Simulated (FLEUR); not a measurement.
**SnSb: 5 runs along one coordinate**

System: SnSb (2 atoms in the cell).
Method: Kohn-Sham DFT of a periodic cell, LDA, all-electron, no spin polarisation (FLEUR MaX-R8.1 (later development tree)).

The 5 runs differ only in the geometry, by an even scaling of the cell at fixed fractional positions. The structure derives from an entry of the Crystallography Open Database.

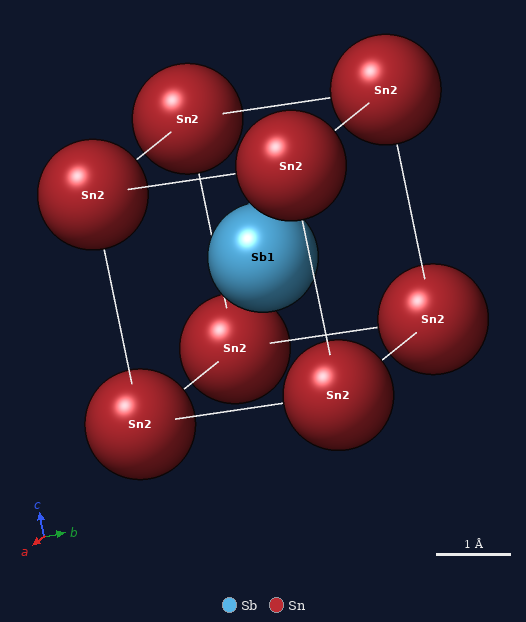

Figure 1. The structure of run 3 (spheres-only view of the reduced cell, seen slightly off an axis; atoms are numbered from 1 in the order of the input).

### Input of run 3
```
<?xml version="1.0" encoding="UTF-8" standalone="no"?>
<fleurInput fleurInputVersion="0.39">
   <comment>
      SnSb                                                                                                
   </comment>
   <calculationSetup>
      <cutoffs Kmax="4.1" Gmax="12.7" GmaxXC="12.7" numbands="0"/>
      <scfLoop itmax="60" minDistance="0.00001" maxIterBroyd="15" imix="Anderson" alpha="0.05" precondParam="0.0" spinf="2.0" sdNocoIR="T"/>
      <coreElectrons ctail="T" frcor="F" kcrel="0" coretail_lmax="0"/>
      <xcFunctional name="vwn" relativisticCorrections="F"/>
      <magnetism jspins="1"/>
      <soc l_soc="F" theta="0.0" phi="0.0" spav="F"/>
      <expertModes spex="0" secvar="F"/>
      <geometryOptimization l_f="F" forcealpha="1.0" forcemix="BFGS" epsdisp="0.00001" epsforce="0.00001"/>
      <ldaU l_linMix="F" mixParam="0.05" spinf="1.0"/>
   </calculationSetup>
   <cell>
      <bzIntegration valenceElectrons="43.0" mode="hist" fermiSmearingEnergy="0.00183747">
         <kPointListSelection listName="default-1"/>
         <!-- k-points included here -->
         <xi:include xmlns:xi="http://www.w3.org/2001/XInclude" href="kpts.xml"> </xi:include>
      </bzIntegration>
      <!-- symmetry operations included here -->
      <xi:include xmlns:xi="http://www.w3.org/2001/XInclude" href="sym.xml"> </xi:include>
      <bulkLattice scale="1.0000000000">
         <bravaisMatrix>
            <row-1>    4.0693639814836287     2.3494483901933219     6.7534038146747495</row-1>
            <row-2>   -4.0693639814836287     2.3494483901933219     6.7534038146747495</row-2>
            <row-3>    0.0000000000000000    -4.6988967801976713     6.7534038146747495</row-3>
         </bravaisMatrix>
      </bulkLattice>
   </cell>
   <atomSpecies>
      <species name="Antimony (Sb)" element="Sb" atomicNumber="51">
         <mtSphere radius="2.6" gridPoints="879" logIncrement="0.015"/>
         <atomicCutoffs lmax="11" lnonsphr="8"/>
         <electronConfig flipSpins="F">
            <coreConfig>(1s1/2) (2s1/2) (2p1/2) (2p3/2) (3s1/2) (3p1/2) (3p3/2) (4s1/2) (3d3/2) (3d5/2)</coreConfig>
            <valenceConfig>(4p1/2) (4p3/2) (5s1/2) (4d3/2) (4d5/2) (5p1/2) (5p3/2)</valenceConfig>
            <stateOccupation state="(5p1/2)" spinUp="0.500000" spinDown="0.500000"/>
            <stateOccupation state="(5p3/2)" spinUp="1.000000" spinDown="1.000000"/>
         </electronConfig>
         <energyParameters s="5" p="5" d="5" f="4"/>
         <lo type="SCLO" l="1" n="4" eDeriv="0"/>
         <lo type="SCLO" l="1" n="4" eDeriv="1"/>
         <lo type="SCLO" l="2" n="4" eDeriv="0"/>
         <lo type="SCLO" l="2" n="4" eDeriv="1"/>
         <lo type="SCLO" l="0" n="5" eDeriv="2"/>
         <lo type="SCLO" l="3" n="4" eDeriv="2"/>
      </species>
      <species name="Tin (Sn)" element="Sn" atomicNumber="50">
         <mtSphere radius="2.6" gridPoints="879" logIncrement="0.015"/>
         <atomicCutoffs lmax="11" lnonsphr="8"/>
         <electronConfig flipSpins="F">
            <coreConfig>(1s1/2) (2s1/2) (2p1/2) (2p3/2) (3s1/2) (3p1/2) (3p3/2) (3d3/2) (3d5/2)</coreConfig>
            <valenceConfig>(4s1/2) (4p1/2) (4p3/2) (5s1/2) (4d3/2) (4d5/2) (5p1/2) (5p3/2)</valenceConfig>
            <stateOccupation state="(5p1/2)" spinUp="0.333333" spinDown="0.333333"/>
            <stateOccupation state="(5p3/2)" spinUp="0.666667" spinDown="0.666667"/>
         </electronConfig>
         <energyParameters s="5" p="5" d="4" f="4"/>
         <lo type="SCLO" l="0" n="4" eDeriv="0"/>
         <lo type="SCLO" l="1" n="4" eDeriv="0"/>
         <lo type="SCLO" l="1" n="4" eDeriv="1"/>
         <lo type="SCLO" l="2" n="4" eDeriv="2"/>
         <lo type="SCLO" l="3" n="4" eDeriv="2"/>
      </species>
   </atomSpecies>
   <atomGroups>
      <atomGroup species="Antimony (Sb)">
         <relPos label="                   1">1.000/2.000 1.000/2.000 1.000/2.000</relPos>
         <force calculate="T" relaxXYZ="TTT"/>
      </atomGroup>
      <atomGroup species="Tin (Sn)">
         <relPos label="                   2">.0000000000 .0000000000 .0000000000</relPos>
         <force calculate="T" relaxXYZ="TTT"/>
      </atomGroup>
   </atomGroups>
   <output dos="F" band="F" slice="F">
      <checks vchk="F" cdinf="F"/>
      <bandDOS minEnergy="-.5*Htr" maxEnergy="0.5*Htr" sigma="0.015" storeEVData="T"/>
      <vacuumDOS vacdos="F" integ="F" star="F" nstars="0" locx1="0.0" locy1="0.0" locx2="0.0" locy2="0.0" nstm="0" tworkf="0.0"/>
      <unfoldingBand unfoldBand="F" supercellX="1" supercellY="1" supercellZ="1"/>
      <plotting iplot="0" polar="F">
         <plot TwoD="T" vec1="  1.0  0.0  0.0" vec2="  0.0  1.0  0.0" vec3="  0.0  0.0  1.0" zero="  0.0  0.0  0.0" file="plot"/>
      </plotting>
      <chargeDensitySlicing numkpt="0" minEigenval="0.0" maxEigenval="0.0" nnne="0" pallst="F"/>
      <specialOutput eonly="F"/>
      <moessbauerParams electricFieldGradient="T" isomerShift="T" coreHyperfine="T" valenceHyperfine="T"/>
      <magneticCircularDichroism mcd="F" energyLo="-10.0" energyUp="0.0"/>
   </output>
  <!-- We include the file relax.xml here to enable relaxations (see documentation) -->
  <xi:include xmlns:xi="http://www.w3.org/2001/XInclude" href="relax.xml"> <xi:fallback/> </xi:include>
</fleurInput>
```

Command:
```bash
inpgen -f crystal.txt -profile fastHighL; fleur_MPI
```

Run 4 has the same physical settings and fractional positions; its lattice vectors (Å) are:
```
   2.181752    1.259635    3.620776
  -2.181752    1.259635    3.620776
   0.000000   -2.519271    3.620776
```

### Results, with one run withheld

| run | volume per atom (Å³) | free energy per atom, from the lowest run given (meV) |
| --- | --- | --- |
| 1 | 26.982 | 2.11 |
| 2 | 27.556 | 0.00 |
| 3 | 28.704 | 9.12 |
| 4 | 29.852 | ? |
| 5 | 30.426 | 48.87 |

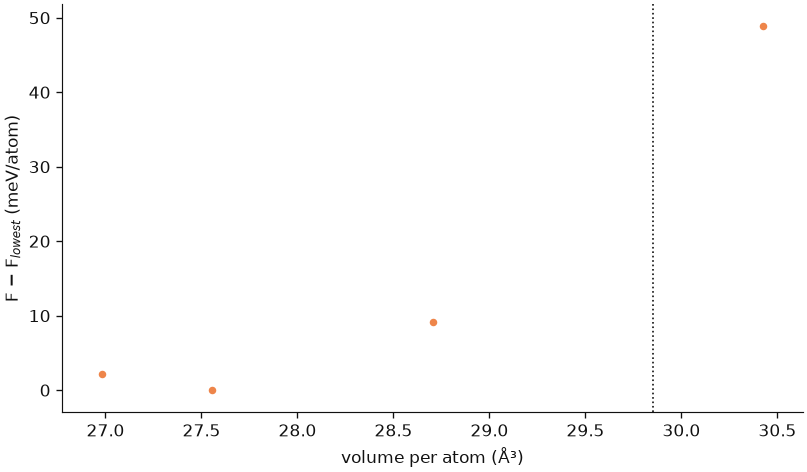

Figure 2. Free energy per atom of the runs given; the dotted line marks run 4.

Fit the runs given and predict run 4.

A quadratic polynomial in V^(−2/3) (the Birch–Murnaghan form), fitted to the 4 runs given, misses them by at most 0.09 meV per atom. With x = V^(−2/3) − 0.10751 Å⁻², it reads F = 4.7993 − 4265 x + 9.6294e+05 x² (meV per atom). At run 4 it gives 32.56 meV per atom, and the run itself gives 32.66. The fit has its minimum at 27.513 Å³ per atom, where V d²F/dV² gives 60 GPa. Cell shape and fractional positions are held, so this is the stiffness under even scaling; the relaxed bulk modulus wasn't computed.

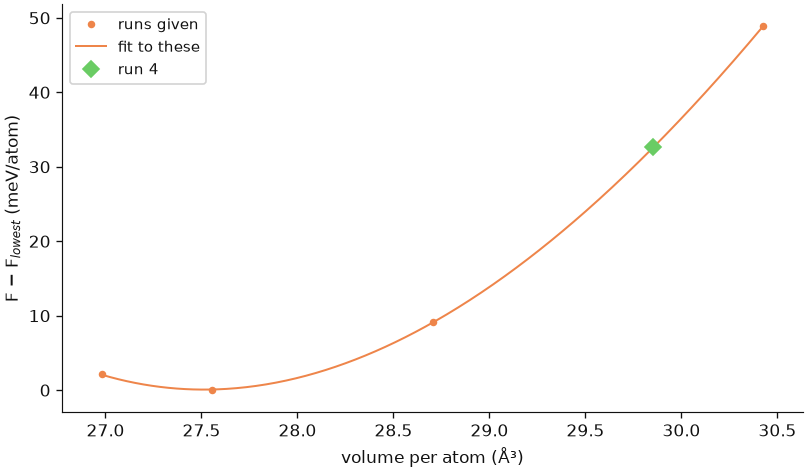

Figure 3. The fit and the withheld run.

### Output (run 4)
```
Welcome to FLEUR        (www.flapw.de)
      MaX-Release 8.1          (www.max-centre.eu)

 ========== k-point set info ==========
 Selected k-point list: default-1
 k-point list type: mesh
 8 x 8 x 8
 Number of k points: 65

 ------------Calculation Setup---------------------------
 Number of MPI-tasks      :            1
 Number of PE/node        :            1
 Number of OMP-threads    :            1
 Most efficient MPI parallelization for:
           1           5          13          65
 Additional eigenvalue parallelization possible
 Number of basis functions:          567
 Approximate size of matrices (H+S) per k-point:         0.005 GB
 --------------------------------------------------------

 Iteration:     1   Distance:       4.62850129 me/bohr^3

 Iteration:     2   Distance:       4.32741890 me/bohr^3

 Iteration:     3   Distance:       1.57394332 me/bohr^3

 Iteration:     4   Distance:       0.41512853 me/bohr^3

 Iteration:     5   Distance:       0.27607407 me/bohr^3

 Iteration:     6   Distance:       0.05473658 me/bohr^3

 Iteration:     7   Distance:       0.01334712 me/bohr^3

 Iteration:     8   Distance:       0.01119335 me/bohr^3

 Iteration:     9   Distance:       0.00140573 me/bohr^3

 Iteration:    10   Distance:       0.00022265 me/bohr^3

 Iteration:    11   Distance:       0.00018093 me/bohr^3

 Iteration:    12   Distance:       0.00001525 me/bohr^3

 Iteration:    13   Distance:       0.00000244 me/bohr^3

 ********************************************************************
 Run finished successfully
 Stop message:
   all done
 ********************************************************************
```

Cost: 5 timed runs behind this (LDA equation of state; inputs of 2 atoms) took 43 to 51 s of wall time each (median 47 s), on one thread of Intel Xeon 6975P-C (Granite Rapids). The hosts were shared with other jobs, which can slow a run.
